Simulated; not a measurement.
Al₂Ru: several calculations on one system

## 1. One mode

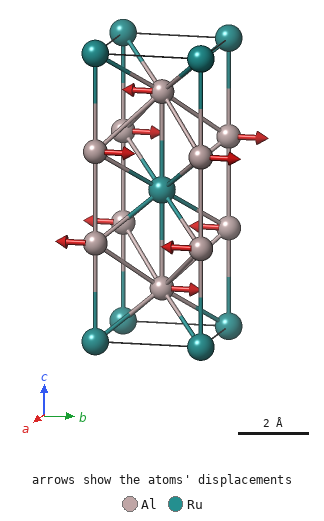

One vibrational mode of crystalline Al2Ru at the zone centre. The red arrows are the displacements of the atoms (eigenvector over the root of the mass), of arbitrary overall length and sign. The picture is a ball-and-stick view of the conventional cell (2 times the calculation's cell), seen slightly off an axis. Lengths and directions refer to the drawn axes.

All numbers below come from DFT PBEsol, scalar-relativistic, plane waves, PAW. (plane-wave cutoff 420 eV; k-point mesh 18 × 18 × 18; occupations fermi dirac; smearing width 0.15 eV; no spin polarisation)

The frequencies depend somewhat on the k-mesh and the smearing.

> What mode is this, and where does it lie in the spectrum?

This is the E_g mode (doubly degenerate; one member of the set is drawn) at 330 cm⁻¹, optical level 3 of 4, counted from below, Raman-active by symmetry. The Ru atoms stay at rest; all motion is along b; atoms of one kind move against one another, with no net shift of their sublattice.

## 2. One mode

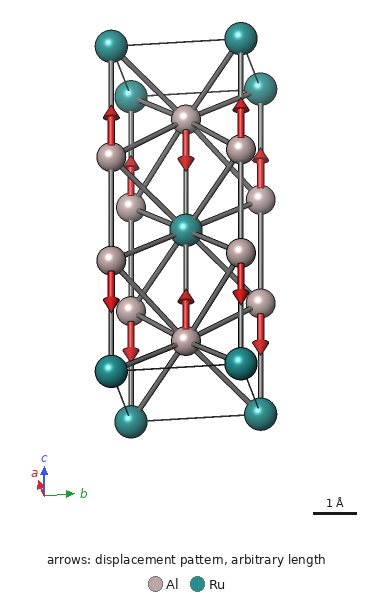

One vibrational mode of a crystal of Al$_{2}$Ru at 0.98 times its rest volume at the zone centre. The red arrows are the displacements of the atoms (eigenvector over the root of the mass), of arbitrary overall length and sign. A ball-and-stick model of the conventional cell (2 times the calculation's cell), seen from a free direction. Lengths and directions refer to the drawn axes.

Level of theory: DFT PBEsol, scalar-relativistic, plane waves, PAW.

The input:
```yaml
crystal:
  lattice:
    - [-1.552275851, 1.552275851, 4.1760416866]
    - [1.552275851, -1.552275851, 4.1760416866]
    - [1.552275851, 1.552275851, -4.1760416866]
  atoms:
    - { symbol: Al, position: [0.6593868671, 0.6593868671, 0.0] }
    - { symbol: Al, position: [0.3406131329, 0.3406131329, 0.0] }
    - { symbol: Ru, position: [0.0, 0.0, 0.0] }
basis:
  ecutwfc: 420
kpoints:
  mp_grid: { grid: [18, 18, 18] }
hamiltonian:
  xc: pbesol
scf:
  occupations: { method: fermi_dirac, width: 0.15 }
output:
  eigenvalues: true
phonons:
  method: dfpt
  eigenvectors: true
```

Run as
```bash
dft run input.yaml --threads 1 --pin off --max-ram 3072MiB --backend cpu --events-out ev --progress --plain --runs-dir out
```

The frequencies depend somewhat on the k-mesh and the smearing.

**Describe the mode and give its frequency.**

This is the A₁g mode at 455 cm⁻¹, the highest optical level, Raman-active by symmetry. The Ru atoms stay at rest; all motion is along c; atoms of one kind move against one another, with no net shift of their sublattice.

## 3. Softest mode

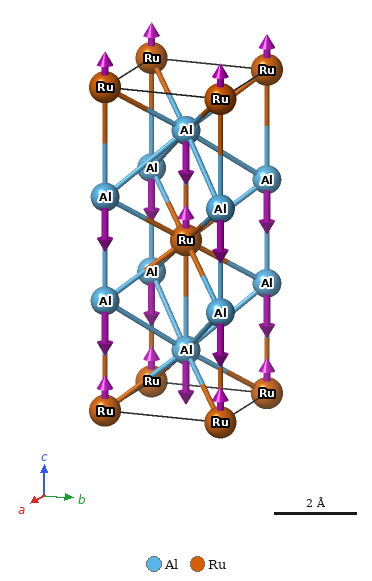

The lowest optical mode of solid Al2Ru relaxed at 15 GPa, space group I4/mmm (No. 139), at the zone centre. The purple arrows are the displacements of the atoms (eigenvector over the root of the mass), of arbitrary overall length and sign. A ball-and-stick model of the conventional cell (2 times the calculation's cell), seen slightly off an axis. Lengths and directions refer to the drawn axes.

These are results of an electronic-structure code, DFT PBEsol, scalar-relativistic, plane waves, PAW, not measurements.

Input file:
```yaml
crystal:
  lattice:
    - [-1.525937387, 1.525937387, 4.1021513201]
    - [1.525937387, -1.525937387, 4.1021513201]
    - [1.525937387, 1.525937387, -4.1021513201]
  atoms:
    - { symbol: Al, position: [0.6604111708, 0.6604111708, 0.0] }
    - { symbol: Al, position: [0.3395888292, 0.3395888292, 0.0] }
    - { symbol: Ru, position: [0.0, 0.0, 0.0] }
basis:
  ecutwfc: 420
kpoints:
  mp_grid: { grid: [20, 20, 20] }
hamiltonian:
  xc: pbesol
scf:
  occupations: { method: fermi_dirac, width: 0.15 }
output:
  eigenvalues: true
phonons:
  method: dfpt
  eigenvectors: true
```

Run as
```bash
dft run input.yaml --threads 1 --pin off --max-ram 3072MiB --backend cpu --events-out ev --progress --plain --runs-dir out
```

The frequencies depend somewhat on the k-mesh and the smearing.

Is this crystal at a minimum with respect to the drawn distortion?

Yes: this softest mode has a real frequency, and so have all others here. That speaks for this wave vector alone: the rest of the zone wasn't checked in this run. This is the A₂u mode at 291 cm⁻¹, the lowest optical level, infrared-active by symmetry. The Al sublattice moves against the Ru sublattice, along c; the kinetic energy is shared as Al 65 %, Ru 35 %. The crystal is a metal, so free carriers screen the infrared response.

## 4. Softest mode

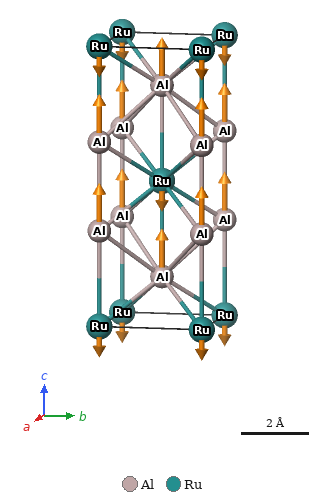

The lowest optical mode of solid Al2Ru at 1.02 times its rest volume, space group I4/mmm (No. 139), at the zone centre. Displacements are drawn as orange arrows; their common scale and sign are arbitrary. The picture is a ball-and-stick view of the conventional cell (2 times the calculation's cell), seen slightly off an axis. Lengths and directions refer to the drawn axes.

Theory: DFT PBEsol, scalar-relativistic, plane waves, PAW.

The input:
```yaml
crystal:
  lattice:
    - [-1.5722570205, 1.5722570205, 4.236718785]
    - [1.5722570205, -1.5722570205, 4.236718785]
    - [1.5722570205, 1.5722570205, -4.236718785]
  atoms:
    - { symbol: Al, position: [0.6584631826, 0.6584631826, 0.0] }
    - { symbol: Al, position: [0.3415368174, 0.3415368174, 0.0] }
    - { symbol: Ru, position: [0.0, 0.0, 0.0] }
basis:
  ecutwfc: 420
kpoints:
  mp_grid: { grid: [18, 18, 18] }
hamiltonian:
  xc: pbesol
scf:
  occupations: { method: fermi_dirac, width: 0.15 }
output:
  eigenvalues: true
phonons:
  method: dfpt
  eigenvectors: true
```

Launched with:
```bash
dft run input.yaml --threads 1 --pin off --max-ram 3072MiB --backend cpu --events-out ev --progress --plain --runs-dir out
```

The frequencies depend somewhat on the k-mesh and the smearing.

Is the structure stable against all modes at this point?

Answer. Yes: this softest mode has a real frequency, and so have all others here. That speaks for this wave vector alone: the rest of the zone wasn't checked in this run. This is the A₂u mode at 239 cm⁻¹, the lowest optical level, infrared-active by symmetry. The Al sublattice moves against the Ru sublattice, along c; the kinetic energy is shared as Al 65 %, Ru 35 %. The crystal is a metal, so free carriers screen the infrared response.

Run times: 4 timed runs behind this (PBEsol phonon) took 4.3 to 6.2 min of wall time each, on one thread of Arm Neoverse V2 or Intel Xeon Platinum 8259CL (Skylake/Cascade Lake). The hosts were shared, so the times are rough. The program was a development build.
